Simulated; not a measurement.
System: W, space group Im-3m (No. 229).

Starting cell:
```
CELL_PARAMETERS angstrom
-1.59178 1.59178 1.59178
1.59178 -1.59178 1.59178
3.18356 3.18356 0.00000
ATOMIC_POSITIONS crystal
W 0.00000 0.00000 0.00000
W 0.50000 0.50000 0.50000
```

Displacement pattern for amplitude 1 (x, y, z for each atom, in the order of the cell):
```
atom      x      y     z
  W1   0.71   0.71  0.00
  W2  -0.71  -0.71  0.00
```

Method: a normal mode of the cell frozen into a crystal at growing amplitude, by plane-wave density functional theory with PAW datasets, free energies less that of the undisturbed cell; scalar-relativistic. Level: PBE, no spin polarisation.

- wave cutoff: 420 eV
- k mesh: 22×22×14
- occupations: Gaussian
- smearing width: 0.15 eV
- k shift: (0, 0, 0) (mesh steps)
- start: relaxed

The points at mode amplitude −0.15, −0.05, 0.1 and 0.2 follow from computed ones by symmetry.

Describe the result: the energy change against mode amplitude. The mode amplitude takes the values −0.200, −0.150, −0.100, −0.050, 0.000, 0.025, 0.050, 0.075, 0.100, 0.125, 0.150, 0.175, 0.200 Å.

The energy rises on both sides of the starting structure, which is therefore the lowest of these points. The energy change is 1210.8 meV/cell at mode amplitude −0.200 Å and 1210.8 meV/cell at 0.200 Å; the lowest computed point is at mode amplitude 0.000 Å (0.0 meV/cell), and no other minimum shows. The harmonic force constant k (E = k x²/2 near the start) is 62.8 eV/Å². The phonon wavenumber is 216 cm⁻¹.

```csv
"mode amplitude, largest move (Å)",energy change (meV/cell)
-0.200,1210.8
-0.150,688.3
-0.100,310.0
-0.050,78.5
0.000,0.0
0.025,19.7
0.050,78.5
0.075,175.5
0.100,310.0
0.125,481.5
0.150,688.3
0.175,930.6
0.200,1210.8
```

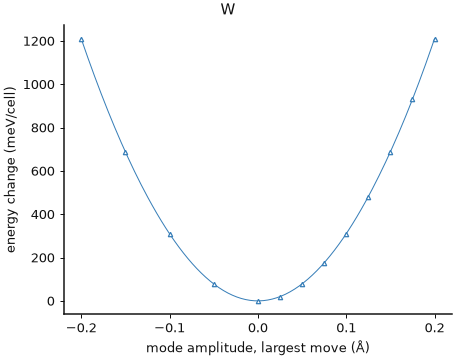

Time and hardware: 9 of the runs behind this (PBE single point; inputs of 2 atoms) needed 9.5 to 13 s of wall time each (median 9.8 s), on 2 threads of AMD EPYC 7R43 (Zen 3). Launch command: `dft run input.yaml --threads 2 --pin off --max-ram 5120MiB --backend cpu --events-out ev --progress --plain --runs-dir out`. The hosts were shared, and the program was a development build.
